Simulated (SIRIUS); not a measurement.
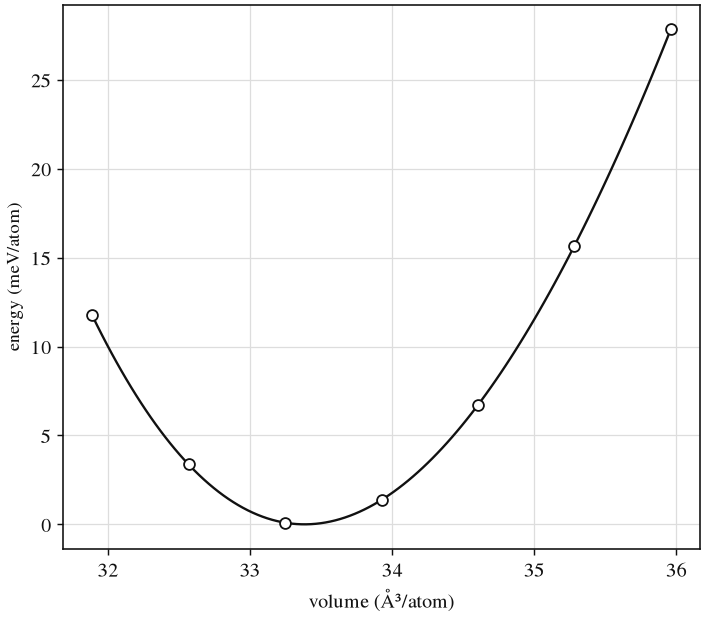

The plot gives the computed energy against volume for Te, space group P3_121 (No. 152).

Cell as given: a = 4.454 Å, b = 4.454 Å, c = 5.924 Å, α = 90.00°, β = 90.00°, γ = 120.00°; 3 atoms.

How it was computed, with SIRIUS 7.12.0: plane-wave DFT, no spin polarisation; energies at scaled volumes of the given cell, shape and fractions fixed, counted from the fit's minimum, third-order Birch-Murnaghan fit. Level: PBEsol.

- k mesh: 7×7×5
- occupations: Fermi–Dirac
- smearing width: 0.05 eV
- potentials: dojo sr pbesol 0.4.1 standard
- wave cutoff: 1102 eV
- density cutoff: 4408 eV

How stiff is the solid, and where is its volume at rest?

A third-order Birch–Murnaghan fit gives V0 = 33.38 Å³/atom, B0 = 51.6 GPa and B′ = 4.7.

Caveats: the atomic fractions, and in a volume scan the shape, are frozen while scaling, which makes layered, chain and framework solids too stiff.

Timing: the PBEsol equation of state behind this (3 atoms in its input) took 6.3 min on 4 threads of Intel Xeon 6975P-C (Granite Rapids). The host was shared with other jobs, which can slow a run.
